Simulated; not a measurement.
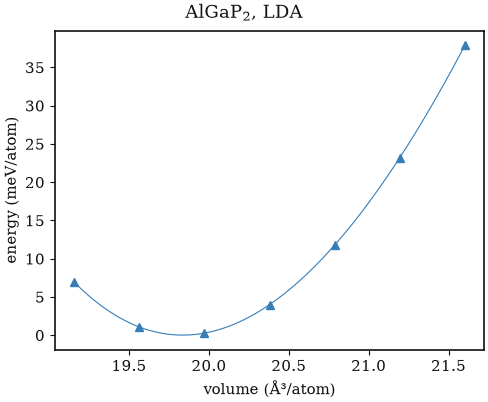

The picture above shows the energy against volume for AlGaP₂, space group P-4m2 (No. 115).

Structure:
```cif
data_structure
_symmetry_space_group_name_H-M 'P 1'
_symmetry_Int_Tables_number 1
_cell_length_a 3.8655
_cell_length_b 3.8655
_cell_length_c 5.4556
_cell_angle_alpha 90.000
_cell_angle_beta 90.000
_cell_angle_gamma 90.000
_cell_volume 81.52
loop_
_atom_site_label
_atom_site_type_symbol
_atom_site_fract_x
_atom_site_fract_y
_atom_site_fract_z
_atom_site_occupancy
Ga1 Ga 0.00000 0.00000 0.00000 1
P1 P 0.50000 0.00000 0.74961 1
P2 P 0.00000 0.50000 0.25039 1
Al1 Al 0.50000 0.50000 0.50000 1
```

Computed with an electronic-structure code: all-electron LAPW DFT, no spin polarisation; energies at scaled volumes of the given cell, shape and fractions fixed, counted from the fit's minimum, third-order Birch-Murnaghan fit. Level: LDA.

- k mesh: 7×7×5
- occupations: Fermi–Dirac
- smearing width: 0.05 eV
- potentials: all electron LAPW, scalar relativistic
- program settings: basis error eV/atom 0.002

This calculation gives: equilibrium volume 19.84 Å³/atom and bulk modulus 89.8 GPa.

Now the level changes from LDA to PBEsol. How do these quantities change?

The equilibrium volume rises from 19.84 to 20.29 Å³/atom (+2.3 %) and the bulk modulus falls from 89.8 to 85.7 GPa (−4.6 %).

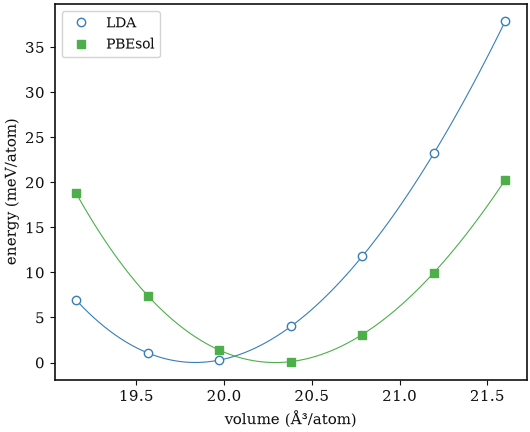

The two results together.

For both, limits of the calculation: the atomic fractions, and in a volume scan the shape, are frozen while scaling, which makes layered, chain and framework solids too stiff.

V0 and the bulk modulus come from third-order Birch–Murnaghan fits.

Wall-clock times with 4 atoms in the input: LDA equation of state, 2.4 min; PBEsol equation of state, 2.4 min. They ran on 2 threads of Arm Neoverse V1. This isn't a like-for-like benchmark. The hosts were shared, so the times are rough. The program was a development build.
